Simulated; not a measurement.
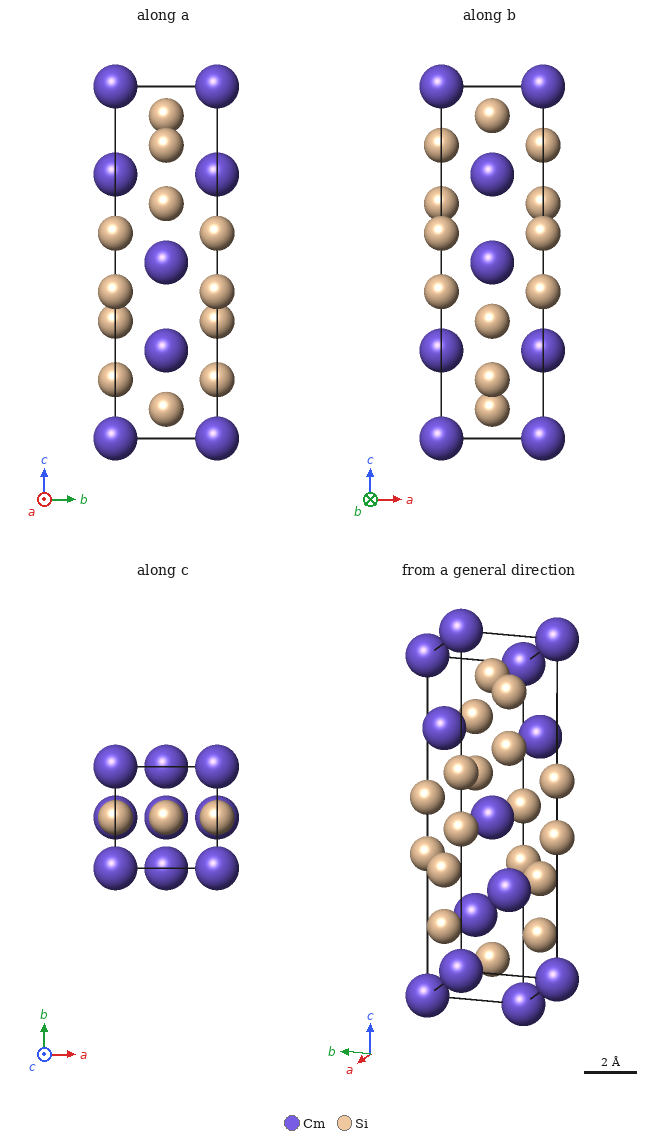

We look at a spheres-only model of the crystal along the a axis, along the b axis, along the c axis and from a general direction. One conventional unit cell is framed, with atoms on its boundary repeated.

Lattice parameters: a = 3.96 Å, b = 3.96 Å, c = 13.72 Å, α = 90.00°, β = 90.00°, γ = 90.00°.

**What is the formula unit?**

CmSi2. The cell holds 4 Cm, 8 Si, counting shared atoms by their share.

**What lattice type does the structure have?**

Body-centred tetragonal.

**What space-group symmetry does the structure have?**

I4_1/amd (No. 141), with Cm on 4a and Si on 8e.

Origin of the cell: a structure as deposited in the Crystallography Open Database. Earlier steps of the study may have refined or changed the cell and positions. It was run through an electronic-structure code as a DFT input.

At this level of theory the cell isn't at rest (compressed, at 7 GPa), so its distances can differ from those at equilibrium, the more so the softer the solid.

A run of the calculation behind this (6 atoms in its input) took 47 s (wall time) on 2 threads of Arm Neoverse V1, with a peak memory of 0.6 GiB. The host was shared, and the program was a development build.
